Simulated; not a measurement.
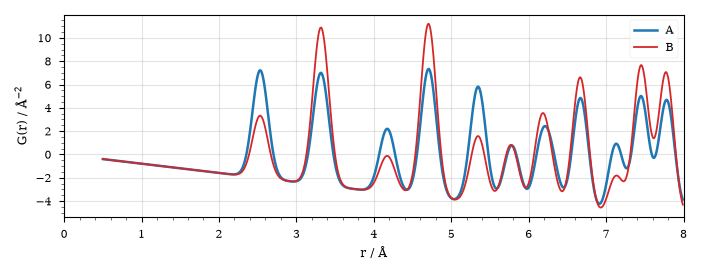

Two calculated pair distribution functions of the same structure of TaP, one with X-ray weights (atomic numbers) and one with neutron weights (tabulated coherent scattering lengths, natural isotope mix where the element has one), both with peak width σ = 0.10 Å. Basis of the simulation: coordinates from a relaxation with the program, DFT PBE, scalar-relativistic, plane waves, PAW.

Question: Tell the X-ray curve from the neutron curve.

Answer: Curve A is the neutron PDF and B the X-ray PDF. The weight that changes most is that of Ta–Ta (first at 3.30 Å): 0.69 for X-rays, 0.33 for neutrons.

Question: Give the weight with which each partial g(r) enters the total (Faber–Ziman weights, summing to 1).

Answer:
```json
{"pair": "Ta–Ta", "X-ray": "0.69", "neutron": "0.33"}
{"pair": "Ta–P", "X-ray": "0.28", "neutron": "0.49"}
{"pair": "P–P", "X-ray": "0.03", "neutron": "0.18"}
```

Scattering lengths used: Ta 6.91 fm, P 5.13 fm.

Timing: the PBE cell relaxation behind this (4 atoms in its input) needed 14 min of wall time on one thread of Arm Neoverse N1, with a peak memory of 1.1 GiB. The host was shared, and the program was a development build.
